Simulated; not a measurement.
System: O vacancy in La₂Cu₂SeSO₂.

Structure:
```xyz
8
Lattice="3.9742 0.0000 0.0000 0.0000 3.9742 0.0000 0.0000 0.0000 8.5305" Properties=species:S:1:pos:R:3 pbc="T T T"
Cu    0.0000    1.9871    4.1578
Cu    1.9871    0.0000    4.1578
La    1.9871    1.9871    7.3251
La    0.0000    0.0000    1.2941
O     0.0000    1.9871    0.0452
O     1.9871    0.0000    0.0452
S     1.9871    1.9871    2.8859
Se    0.0000    0.0000    5.6805
```

How it was computed, with an electronic-structure code: plane-wave DFT with PAW datasets, no spin-orbit coupling: charge states of a defect in a supercell, each relaxed, energies with the Fermi level at the host's valence band top, point-charge and alignment terms added, levels over that top; states with a carrier in a band of the host get no energy and no level, and a charge is named only where none of them lies lower; host gap over the whole zone. Level: PBEsol.

host atoms in supercell 32; wave cutoff 420 eV; k mesh 2×2×2; k shift (0.5, 0.5, 0.5) (mesh steps); xc grid 2; gaussian smearing 0.02 eV; start displacement 0 Å; electrons started on no chosen atoms; host gap 1.466 eV.

What does the calculation give for the formation energy of each charge state against the Fermi level?

The stable charge changes at 0.65 eV (+2/+1) and 1.31 eV (+1/0) above the valence band top. Of the charges run, the lowest is +2 at the valence band top, +1 at mid-gap and 0 at the conduction band bottom, 1.47 eV higher. With the Fermi level at mid-gap the formation energy is 5.6 eV against the elements' standard states.

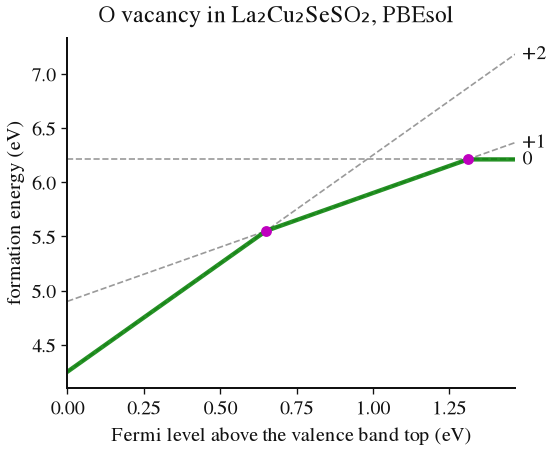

The thick line follows the lowest charge state; the axis spans the host's computed gap.

Caveats: net starting moment lost; no random start, atoms held to the supercell's symmetry; small supercell.

Wall-clock times: PBEsol single point (32 atoms), 4.5 s; PBEsol relaxation (3 runs, 31 atoms), 68 to 80 s each. They ran on 8 threads of Arm Neoverse V1. Launch command: `dft run input.yaml --threads 8 --pin off --max-ram 14336MiB --backend cpu --events-out ev --progress --plain --runs-dir out`. Each time covers all that its run computed. The machines were shared, and the program was a development build.
